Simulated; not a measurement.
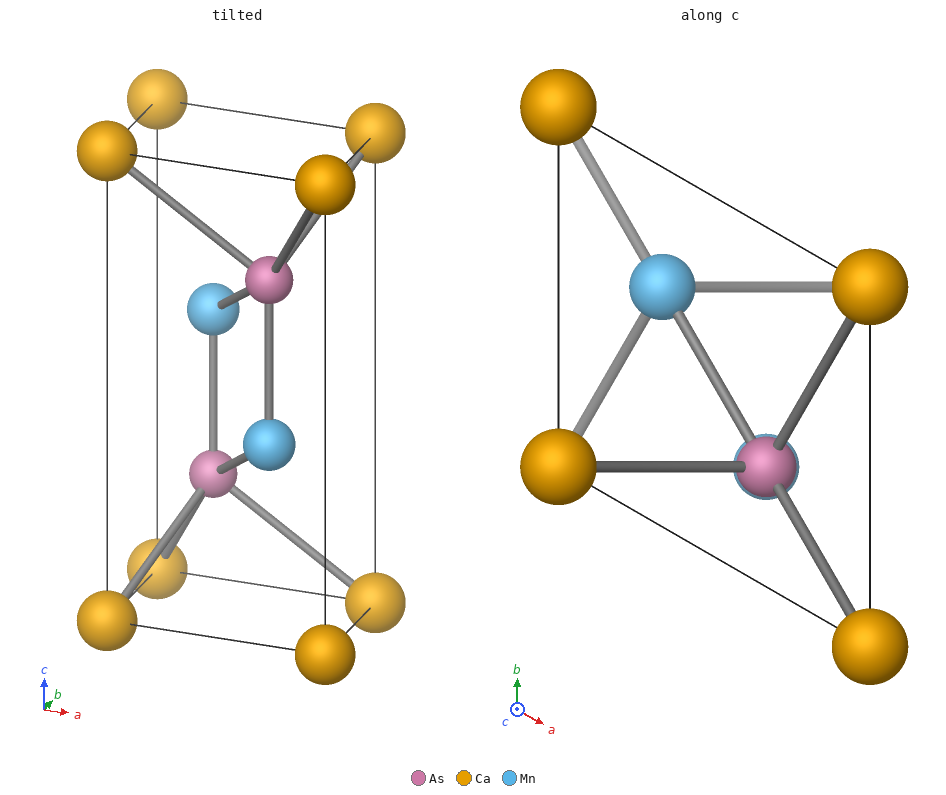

The image is a ball-and-stick drawing of a crystal, viewed slightly off an axis and along the c axis. The conventional unit cell is drawn as a box.

CaMn2As2, CaAl₂Si₂ type, space group P-3m1 (No. 164), a = 4.153 Å, b = 4.153 Å, c = 6.958 Å, α = 90.00°, β = 90.00°, γ = 120.00°. Origin of the cell: a structure listed in the Materials Project. Earlier steps of the study, as a rule a relaxation of our own, may have changed the cell and positions, so they can lie some per cent off the listed ones. A calculation with the program used it as input.

This one geometry was computed with an electronic-structure code (DFT, plane waves, PAW) at four levels of theory: LDA, PBE with spin-orbit coupling, r2SCAN and PBEsol.

Which level gives the highest pressure at this volume, and what does that say about its equilibrium volume?

Answer. Highest: r2SCAN (2.7 GPa), which points to the largest equilibrium volume. Lowest, with the smallest volume: LDA (-7.2 GPa). Levels within 0.5 GPa of each other can't be told apart.

How does the band gap change with the level of theory?

Answer. LDA: a metal; PBE with spin-orbit coupling: a metal; PBEsol: a metal; r2SCAN: a gap of 0.23 eV on the k-mesh.

Collect the results in a table.

Answer.
| level | cutoff (eV) | k-mesh of the run's cell | gap (eV) | pressure (GPa) | absolute moment (μB/atom) |
| --- | --- | --- | --- | --- | --- |
| LDA | 420 | 8×8×4 | metal | -7.2 | 1.52 |
| PBE with spin-orbit coupling | 420 | 8×8×4 | metal | 0.0 | 1.60 |
| r2SCAN | 500 | 8×8×4 | 0.23 | 2.7 | 1.78 |
| PBEsol | 420 | 8×8×4 | metal | -3.5 | 1.59 |

Gaps are taken on the k-mesh or band path of each run.

Wall times with 5 atoms in the input: LDA single point, 13 s; PBEsol single point, 13 s; r2SCAN single point, 48 s; PBE single point with spin-orbit coupling, 98 s. They ran on 4 threads of Arm Neoverse V1. Launch command: `dft run input.yaml --threads 4 --pin off --max-ram 7168MiB --backend cpu --events-out ev --progress --plain --runs-dir out`. The times give a sense of scale, and aren't a controlled comparison. The hosts were shared with other jobs. The program was a development build.
